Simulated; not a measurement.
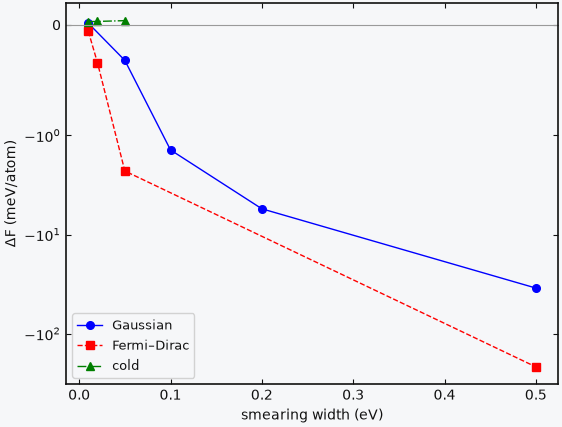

Free energy against smearing width for several smearing schemes.
CuO (Cc, 4 atoms in the cell); the program, DFT PBE, scalar-relativistic, plane waves, PAW; cutoff 420 eV, 16×16×8 k-mesh.
ΔF is counted from the tetrahedron result.

> How far does each scheme shift the free energy at its largest width?

Gaussian smearing: −35 meV/atom at 0.5 eV. Fermi–Dirac smearing: −220 meV/atom at 0.5 eV. Cold smearing: within 1 meV/atom of zero at 0.05 eV. Fermi–Dirac and Gaussian smearing lower the free energy by a term of second order in the width, Fermi–Dirac the more as its tails are broader at the same width; Methfessel–Paxton and cold smearing are built to cancel that term.

Cost: 13 timed runs behind this (PBE single point; inputs of 4 atoms) took 43 to 68 s of wall time each (median 48 s), on one thread of Arm Neoverse V2. The hosts were shared with other jobs. The program was a development build.
